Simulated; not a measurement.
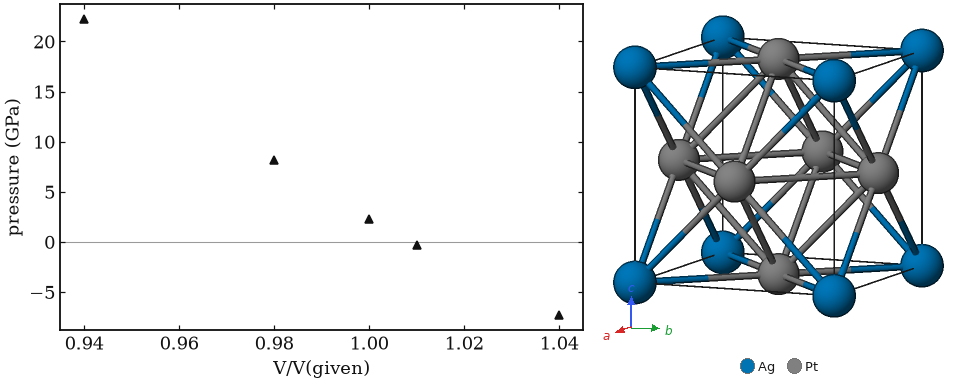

Plotted: pressure against V/V(given) for AgPt₃, space group Pm-3m (No. 221). The conventional cell is drawn beside the plot.

Starting cell:
```
Ag Pt
1.0
     3.90000    0.00000    0.00000
     0.00000    3.90000    0.00000
     0.00000    0.00000    3.90000
Ag Pt
1 3
Direct
  0.00000 0.00000 0.00000
  0.00000 0.50000 0.50000
  0.50000 0.00000 0.50000
  0.50000 0.50000 0.00000
```

Method: periodic Kohn-Sham DFT of a crystal at fixed atoms, scaled to the stated factor times the given cell; pressure positive in compression. Level: LDA.

- method: frozen-core PAW
- relativity: scalar
- k mesh: 9×9×9
- occupations: Fermi–Dirac
- smearing width: 0.08 eV
- wave cutoff: 420 eV
- PAW set: soft_2

V(given) is 14.83 Å³/atom.

From this curve and the settings, what does the calculation give for the largest field gradient Vzz at the same points?

The largest field gradient Vzz rises from 0.482 1e21 V/m² at V/V(given) 0.94 to 1.318 1e21 V/m² at 1.04.

```tsv
V/V(given)	largest field gradient Vzz (1e21 V/m²)
0.94	0.482
0.98	0.841
1.00	1.008
1.01	1.089
1.04	1.318
```

Note: PAW files made with PBE; field gradient without spin-orbit coupling on heavy atoms; no gap: field gradients move with the k mesh; no spin-orbit coupling on heavy atoms.

Cost: 5 timed runs behind this (inputs of 4 atoms) took 5.9 to 42 s of wall time each (median 8.1 s), on one thread of AMD EPYC 7R43 (Zen 3). Launch command: `dft run input.yaml --threads 1 --pin off --max-ram 4096MiB --backend cpu --events-out ev --progress --plain --runs-dir out`. The hosts were shared, and the program was a development build.
